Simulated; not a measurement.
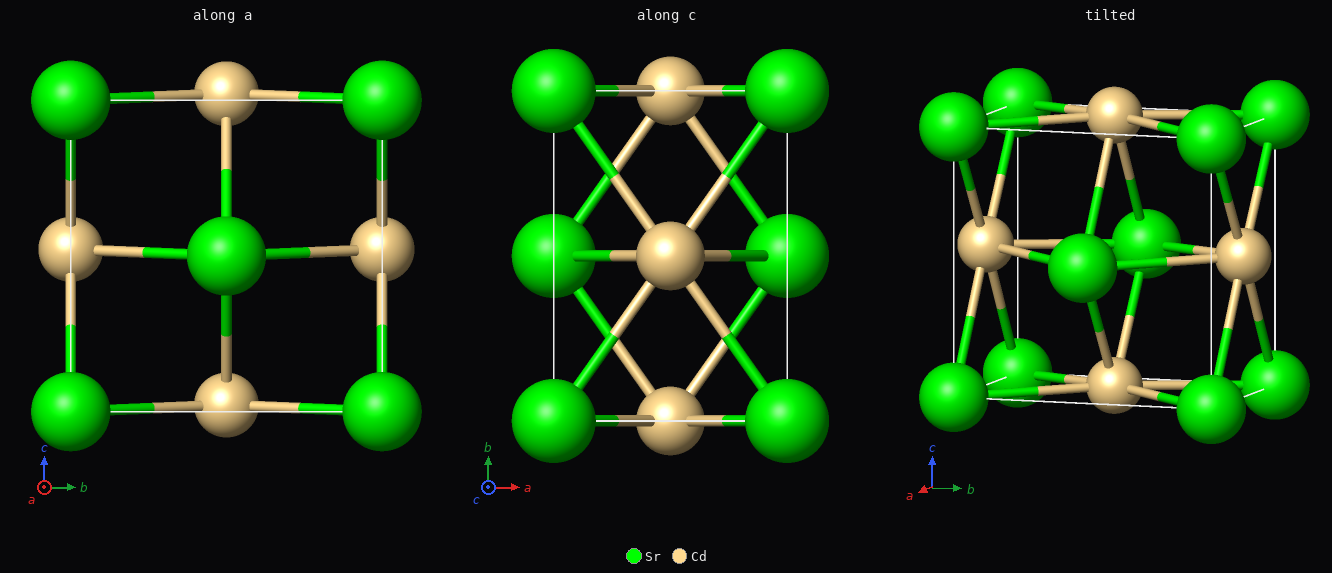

An orthographic ball-and-stick view of the structure, along the a axis, along the c axis and slightly off an axis. Thin lines show the conventional unit cell, with boundary atoms drawn in all their periodic places. Cell: a = 4.036 Å, b = 5.707 Å, c = 5.707 Å, α = 90.00°, β = 90.00°, γ = 90.00°.

Write a short crystallographic description.

This is SrCd. The atoms follow space group Amm2 (No. 38); the Bravais lattice is base-centred orthorhombic. In the cell are 2 Sr, 2 Cd, which makes 2 formula units. Around each Sr lie eight Cd in a cubic arrangement at about 3.4 to 3.6 Å. Cd is linked to eight Sr in a cubic arrangement at about 3.4 to 3.6 Å. The bonds build a three-dimensional framework.

Origin of the cell: a structure listed in the Materials Project. The cell was then strained or its atoms displaced on purpose. A calculation with the program used it as input.

The run behind this (2 atoms in its input) took 60 s of wall time on one thread of Intel Xeon Platinum 8488C (Sapphire Rapids). The host was shared with other jobs. The program was a development build.
